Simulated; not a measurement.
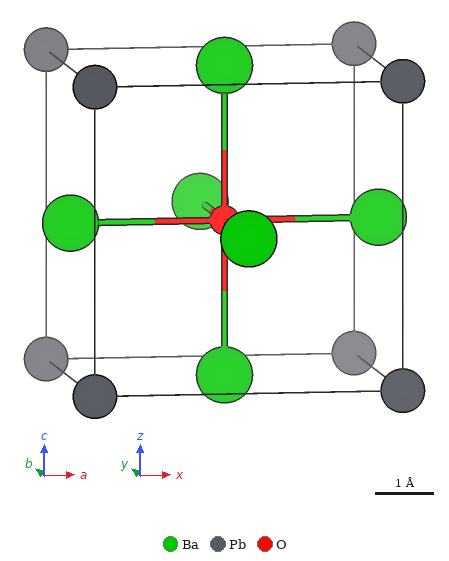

Energy scan for crystalline Ba3PbO (Pm-3m), in which the cell is strained along z alone, with the atoms kept at their fractional coordinates. x, y and z are the Cartesian axes of the input. The picture shows the reference cell. The picture is a ball-and-stick view of the cell of the calculation, seen along the b axis, with a slight tilt.

The calculation used an electronic-structure code, DFT r2SCAN, scalar-relativistic, plane waves, PAW. Settings: plane-wave cutoff 500 eV; k-point mesh 10 × 10 × 10; occupations gaussian; smearing width 0.15 eV; no spin polarisation. Energies (free energies at the smearing named) are counted from the cell as listed in its source, which wasn't relaxed.

```
CELL_PARAMETERS angstrom
5.45900 0.00000 0.00000
0.00000 5.45900 0.00000
0.00000 0.00000 5.45900
ATOMIC_POSITIONS crystal
Ba 0.00000 0.50000 0.50000
Ba 0.50000 0.00000 0.50000
Ba 0.50000 0.50000 0.00000
Pb 0.00000 0.00000 0.00000
O 0.50000 0.50000 0.50000
```

> What energies does the calculation give (the strain: −0.060, −0.045, −0.030, 0.000, 0.015, 0.045, 0.060)?

```csv
strain,E − E(ref) (meV/atom)
−0.060,41.7
−0.045,24.2
−0.030,11.8
0.000,0.0
0.015,−0.3
0.045,7.9
0.060,15.7
```

Of the computed points the lowest is at the strain 0.015, −0.3 meV/atom. The unrelaxed reference is under a pressure of 0.7 GPa, which tilts the curve. The distortion takes the space group from Pm-3m to P4/mmm. At the strain −0.06 the cell of the drawing goes c 5.459 → 5.131 Å.

As a plot:

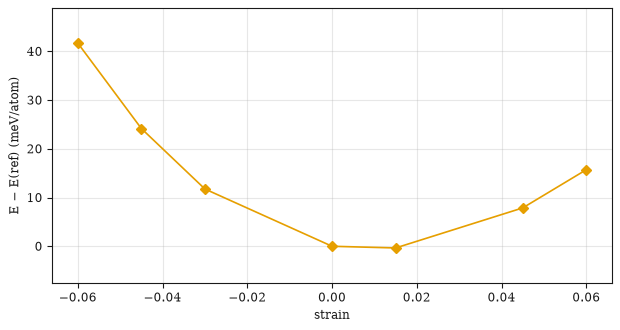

Time and hardware: 7 of the runs behind this (r2SCAN single point; inputs of 5 atoms) needed 67 s to 2.7 min of wall time each (median 1.9 min), on one thread of Arm Neoverse V1. Launch command: `dft run input.yaml --threads 1 --pin off --max-ram 2560MiB --backend cpu --events-out ev --progress --plain --runs-dir out`. The hosts were shared, so the times are rough. The program was a development build.
